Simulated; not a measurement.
# MoW (Cmmm): notebook

One crystal, MoW, is run at these levels: PBE; tasks: single point, equation of state.

All numbers are computed with an electronic-structure code; they aren't measurements. Logs are shortened: lines on timing, memory, paths and dates and some standing lists are left out, and cuts for length are marked.

## Step 1: The crystal as given

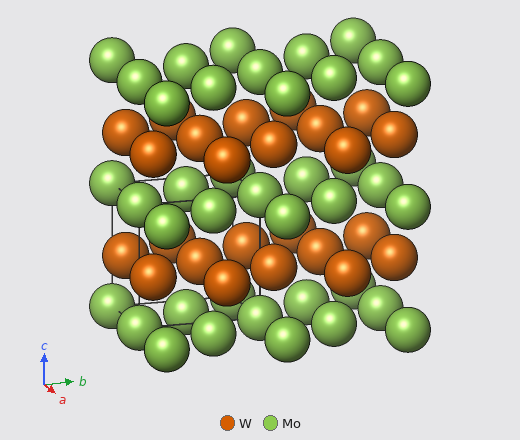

The structure, seen slightly off an axis (tungsten orange, molybdenum green).

The cell comes from a database or a generator and needn't be the stable form of this composition.

## Step 2: Single point, PBE, 14.88 Å³/atom (volume scaled by 0.94)

input.yaml reads:

```yaml
crystal:
  lattice:
    - [1.5470433947, -2.1886886452, 0.0]
    - [1.5470433947, 2.1886886452, 0.0]
    - [0.0, 0.0, 4.395005197]
  atoms:
    - { symbol: W, position: [0.5, 0.5, 0.5] }
    - { symbol: Mo, position: [0.0, 0.0, 0.0] }
hamiltonian:
  xc: pbe
  pseudopotentials: { kind: paw }
kpoints:
  mp_grid: { grid: [10, 10, 6] }
scf:
  occupations: { method: fermi_dirac, width: 0.05 }
output:
  forces: true
  stress: true
  eigenvalues: true
  write_density: true
  write_potential: true
  elf: true
  volumetric_format: npy
```

Potentials or basis: built-in PAW.

Run with:

```
> dft run input.yaml --threads 2 --pin off --max-ram 5632MiB --backend cpu --events-out ev --progress --plain --runs-dir out
```

The log of the run:

```text
Warning: RAYON_NUM_THREADS=2 ignored (pool sized by the plan → 2); use --threads N
Engine: dft, aarch64-unknown-linux-gnu
Pseudopotentials: kind: paw
Pseudopotential: W, paw, valence charge 14, recommended cutoff 420 eV (normal), W.paw
Pseudopotential: Mo, paw, valence charge 14, recommended cutoff 420 eV (normal), Mo.paw
Functional definition: PBE
  parameter kappa = 0.804
  parameter beta = 0.06672455060314922
  exchange = pbe_x(kappa = kappa, mu = beta*pi^2/3)
  correlation = pbe_c(beta = beta)
Crystal: 2 atoms, lattice volume = 29.763 Å³
Basis set: ecut = 420 eV, 609 PW (Γ), exchange–correlation on 36×36×60 points (8 copies of the dense FFT grid, shifted against one another)
Bands: 18, of which v1, the nominal top of the filled ones, is band 14 counted from 1 (13 counted from 0)
Symmetry: 8 space group operations
Space group: Cmmm (ITA 65), of the structure as read, at distance tolerance 3.1e-5 Å
k-points: 124 of 600
Non-local potential: W, projectors of the file, l = 0: 3, l = 1: 2, l = 2: 2, l = 3: 1
Non-local potential: Mo, projectors of the file, l = 0: 3, l = 1: 2, l = 2: 2, l = 3: 1
PAW form: soft (Blöchl's): semilocal exchange-correlation on the pseudo side does not see the compensation charge
PAW one-centre angular grid: W, 590 points (default); XC on 64 Gauss nodes
PAW one-centre angular grid: Mo, 590 points (default); XC on 64 Gauss nodes
Initial density: superposition of atomic densities (neutral atoms: chi_scale 0, normalization atom), corrected by the library's trained network
Initial wavefunctions: pseudopotential atomic-orbital guess
Functional: x = pbe(κ = 0.804, μ = 0.2195149727645171), c = pbe(β = 0.06672455060314922)
SCF iter   1: F=—  HF=-15340.689818 eV  |F-HF|=—  |Δ(HF+E_count)|=         —  Δρ=3.87e-3  dr2=5.97e-3  ethr=1.77e-3  ⟨swp⟩=5.3  Hψ=10019  notcnv=0
preconditioner: auto → none  [metal: Δε(μ)=0.012 eV  Ē_g=5.524 eV  σ=0.050 eV  W_gap=0.06  n_scr=6 (ndim 8)  ℏωp=23.6 eV  f_vac=0.000  D(μ)=1.36/eV (n_scr^D=18)  sad-step TF]
SCF iter   2: F=—  HF=-15340.689910 eV  |F-HF|=—  |Δ(HF+E_count)|=   9.19e-5  Δρ=2.65e-3  dr2=4.28e-3  ethr=2.13e-5  ⟨swp⟩=1.5  Hψ=3512  notcnv=0
SCF iter   3: F=—  HF=-15340.689407 eV  |F-HF|=—  |Δ(HF+E_count)|=   5.02e-4  Δρ=3.66e-4  dr2=2.13e-5  ethr=1.53e-5  ⟨swp⟩=1.5  Hψ=2347  notcnv=0
SCF iter   4: F=—  HF=-15340.689395 eV  |F-HF|=—  |Δ(HF+E_count)|=   1.26e-5  Δρ=9.71e-5  dr2=3.26e-6  ethr=7.61e-8  ⟨swp⟩=2.0  Hψ=3793  notcnv=0
SCF iter   5: F=—  HF=-15340.689395 eV  |F-HF|=—  |Δ(HF+E_count)|=   9.94e-9  Δρ=2.87e-5  dr2=3.04e-7  ethr=1.16e-8  ⟨swp⟩=2.0  Hψ=2783  notcnv=0
SCF iter   6: F=-15340.689395 eV  HF=-15340.689395 eV  |F-HF|=5.46e-11  |Δ(HF+E_count)|=   2.19e-8  Δρ=3.79e-6  dr2=1.83e-9  ethr=3.57e-10  ⟨swp⟩=8.3  Hψ=12740  notcnv=0
SCF 1 converged in 6 iterations: F = -15340.689395 eV  dr2 = 1.83e-9
SCF converged after 6 iterations
Free energy (F): -15340.689395 eV
Harris-Foulkes:  -15340.689395 eV  (|F-HF|=5.46e-11)
Internal energy: -15340.678262 eV  (E = F + TS)
E sigma→0 (E₀):  -15340.683829 eV
Entropy (-TS):   -0.011132 eV (-5.566 meV/atom)
Fermi energy:    23.368965 eV
--- Per-component energies (eV) ---
  E_band       = -97.245707
  E_kinetic    = 896.983202
  E_local      = -1302.712396  (includes V_loc(G=0)·N_el)
  E_nonlocal   = 143.696402
  E_hartree    = 452.494529
  E_xc         = -452.622026
  E_vxc        = -470.751487  (∫ρ·V_xc dr)
  E_paw        = -11764.218615  (= ΣΔE_a)
  E_vpaw       = -269.450242  (= ΣTr[D̂ρ^β])
  E_aug_tail   = -0.000014  (compensation charges beyond the density's cutoff)
  E_ewald      = -3314.299343
  E_smearing   = -0.011132  (= −TS)
  E_closure    = 0.000000  (closes the sum)
  Σ components = -15340.689395   (vs F -15340.689395, Δ=0.00e0)
--- Forces (eV/Å), atoms counted from 1 ---
  atom   1  W      0.00000000     0.00000000     0.00000000
  atom   2  Mo     0.00000000     0.00000000     0.00000000
  max |Σ_I F_I| component: 6.51e-30 eV/Å
--- Stress (GPa, compression-positive) ---
       23.944092       0.000000       0.000000
        0.000000      23.200920       0.000000
        0.000000       0.000000      22.086755
  P = ⅓ Tr σ = 23.0773 GPa (230.773 kbar)
--- Band table (eV; the first three rows and the last of 124) ---
  k-point 0: bands = ["-50.6400", "-37.8404", "-15.1890", "-14.4789", "-14.2071", "-11.7641", "-11.3712", "-11.1561", "14.4350", "17.3248", "19.5496", "21.8653", "21.8703", "21.9425", "24.6448", "25.0454", "25.2061", "25.7117"]
  k-point 1: bands = ["-50.6399", "-37.8412", "-15.1479", "-14.4749", "-14.2071", "-11.8223", "-11.3779", "-11.1561", "14.7466", "17.4453", "19.6748", "21.6680", "21.8206", "22.2668", "23.6977", "24.9155", "25.1949", "25.6342"]
  k-point 2: bands = ["-50.6397", "-37.8428", "-15.0614", "-14.4671", "-14.2069", "-11.9428", "-11.3913", "-11.1560", "15.5213", "17.6757", "20.0332", "21.1705", "21.5981", "22.2407", "23.2036", "24.5351", "25.1789", "25.3315"]
  k-point 123: bands = ["-50.4827", "-37.5637", "-15.5606", "-15.0189", "-14.7680", "-12.5494", "-11.9668", "-11.7275", "18.1852", "18.5065", "19.5303", "19.5889", "22.3536", "22.7272", "23.4819", "23.6337", "27.9622", "29.5311"]
```

Wall time 2.1 s (2 threads of Arm Neoverse V2, shared host); peak memory 0.35 GiB.

What came out:

- Free energy: -15340.6894 eV
- Pressure: 23.1 GPa
- Band gap on the k mesh: none (metal or under the smearing width)

## Step 3: Single point, PBE, 15.20 Å³/atom (volume scaled by 0.96)

input.yaml reads:

```yaml
crystal:
  lattice:
    - [1.5579384254, -2.2041024533, 0.0]
    - [1.5579384254, 2.2041024533, 0.0]
    - [0.0, 0.0, 4.4259569576]
  atoms:
    - { symbol: W, position: [0.5, 0.5, 0.5] }
    - { symbol: Mo, position: [0.0, 0.0, 0.0] }
hamiltonian:
  xc: pbe
  pseudopotentials: { kind: paw }
kpoints:
  mp_grid: { grid: [10, 10, 6] }
scf:
  occupations: { method: fermi_dirac, width: 0.05 }
output:
  forces: true
  stress: true
  eigenvalues: true
```

Potentials or basis: built-in PAW.

Run with:

```
> dft run input.yaml --threads 2 --pin off --max-ram 5632MiB --backend cpu --events-out ev --progress --plain --runs-dir out
```

Run time: 1.5 s. Hardware: 2 threads of Arm Neoverse V2, shared host; peak memory 0.34 GiB.

It converged, with:

```yaml
Free_energy: -15340.7655 eV
Pressure: 15.6 GPa
Band_gap_on_the_k_mesh: none (metal or under the smearing width)
```

## Step 4: Single point, PBE, 15.51 Å³/atom (volume scaled by 0.98)

Edit input.yaml of step 3 so:

```diff
@@ -2,5 +2,5 @@
   lattice:
-    - [1.5579384254, -2.2041024533, 0.0]
-    - [1.5579384254, 2.2041024533, 0.0]
-    - [0.0, 0.0, 4.4259569576]
+    - [1.5686831679, -2.2193036402, 0.0]
+    - [1.5686831679, 2.2193036402, 0.0]
+    - [0.0, 0.0, 4.4564817633]
   atoms:
```

Run with:

```
> dft run input.yaml --threads 2 --pin off --max-ram 5632MiB --backend cpu --events-out ev --progress --plain --runs-dir out
```

Run time: 1.5 s. Hardware: 2 threads of Arm Neoverse V2, shared host; peak memory 0.34 GiB.

Results (log left out):

| Quantity | Value |
| --- | --- |
| Free energy | -15340.8133 eV |
| Pressure | 8.8 GPa |
| Band gap on the k mesh | none (metal or under the smearing width) |

## Step 5: Single point, PBE, 15.83 Å³/atom

Edit input.yaml of step 4 so:

```diff
@@ -2,5 +2,5 @@
   lattice:
-    - [1.5686831679, -2.2193036402, 0.0]
-    - [1.5686831679, 2.2193036402, 0.0]
-    - [0.0, 0.0, 4.4564817633]
+    - [1.5792827, -2.23429939, 0.0]
+    - [1.5792827, 2.23429939, 0.0]
+    - [0.0, 0.0, 4.48659404]
   atoms:
```

Run with:

```
> dft run input.yaml --threads 2 --pin off --max-ram 5632MiB --backend cpu --events-out ev --progress --plain --runs-dir out
```

It took 1.6 s on 2 threads of Arm Neoverse V2, shared host; peak memory 0.35 GiB.

The run converged. Its results:

```yaml
Free_energy: -15340.8356 eV
Pressure: 2.6 GPa
Band_gap_on_the_k_mesh: none (metal or under the smearing width)
```

## Step 6: Single point, PBE, 16.15 Å³/atom (volume scaled by 1.02)

Edit input.yaml of step 5 so:

```diff
@@ -2,5 +2,5 @@
   lattice:
-    - [1.5792827, -2.23429939, 0.0]
-    - [1.5792827, 2.23429939, 0.0]
-    - [0.0, 0.0, 4.48659404]
+    - [1.5897418306, -2.2490965059, 0.0]
+    - [1.5897418306, 2.2490965059, 0.0]
+    - [0.0, 0.0, 4.5163074492]
   atoms:
```

Potentials or basis: built-in PAW.

Run with:

```
> dft run input.yaml --threads 2 --pin off --max-ram 5632MiB --backend cpu --events-out ev --progress --plain --runs-dir out
```

Run time: 1.7 s. Hardware: 2 threads of Arm Neoverse V2, shared host; peak memory 0.35 GiB.

It converged, with:

```yaml
Free_energy: -15340.8348 eV
Pressure: -2.9 GPa
Band_gap_on_the_k_mesh: none (metal or under the smearing width)
```

## Step 7: Single point, PBE, 16.46 Å³/atom (volume scaled by 1.04)

Edit input.yaml of step 6 so:

```diff
@@ -2,5 +2,5 @@
   lattice:
-    - [1.5897418306, -2.2490965059, 0.0]
-    - [1.5897418306, 2.2490965059, 0.0]
-    - [0.0, 0.0, 4.5163074492]
+    - [1.6000651188, -2.2637014379, 0.0]
+    - [1.6000651188, 2.2637014379, 0.0]
+    - [0.0, 0.0, 4.5456349427]
   atoms:
```

Run with:

```
> dft run input.yaml --threads 2 --pin off --max-ram 5632MiB --backend cpu --events-out ev --progress --plain --runs-dir out
```

Run time: 1.7 s. Hardware: 2 threads of Arm Neoverse V2, shared host; peak memory 0.35 GiB.

The run converged. Its results:

```
Free energy            : -15340.8132 eV
Pressure               : -7.9 GPa
Band gap on the k mesh : none (metal or under the smearing width)
```

## Step 8: Single point, PBE, 16.78 Å³/atom (volume scaled by 1.06)

Edit input.yaml of step 7 so:

```diff
@@ -2,5 +2,5 @@
   lattice:
-    - [1.6000651188, -2.2637014379, 0.0]
-    - [1.6000651188, 2.2637014379, 0.0]
-    - [0.0, 0.0, 4.5456349427]
+    - [1.6102568911, -2.2781203072, 0.0]
+    - [1.6102568911, 2.2781203072, 0.0]
+    - [0.0, 0.0, 4.5745888122]
   atoms:
@@ -19 +19,5 @@
   eigenvalues: true
+  write_density: true
+  write_potential: true
+  elf: true
+  volumetric_format: npy
```

Run with:

```
> dft run input.yaml --threads 2 --pin off --max-ram 5632MiB --backend cpu --events-out ev --progress --plain --runs-dir out
```

Run time: 2.4 s. Hardware: 2 threads of Arm Neoverse V2, shared host; peak memory 0.35 GiB.

The run converged. Its results:

| Property | Result |
| --- | --- |
| Free energy | -15340.7728 eV |
| Pressure | -12.4 GPa |
| Band gap on the k mesh | none (metal or under the smearing width) |

## Step 9: Equation of state, PBE

Potentials or basis: built-in PAW.

No new run: the results of the series are fitted here.

What came out:

```
Equilibrium volume                        : 15.98 Å³/atom
Bulk modulus at fixed shape and positions : 280 GPa
Pressure derivative of the bulk modulus   : 4.2
```

Energy against volume, from the lowest point:
```csv
volume (Å³/atom),energy (meV/atom)
14.881,73.10
15.198,35.05
15.515,11.13
15.831,0.00
16.148,0.40
16.465,11.21
16.781,31.39
```

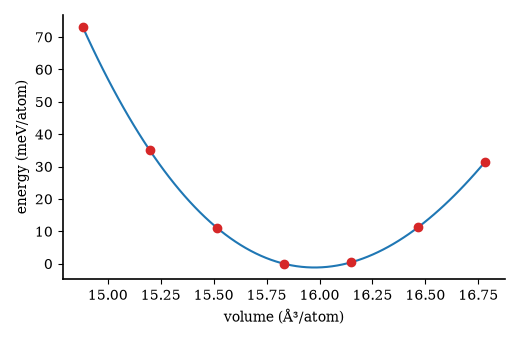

Energy against volume with the fitted curve.

Caveat: the cell was scaled at fixed shape and fractional positions, which overstates the stiffness of a crystal with free parameters, most of all of layers and chains. The run has no spin-orbit coupling, so splittings on W are missing.
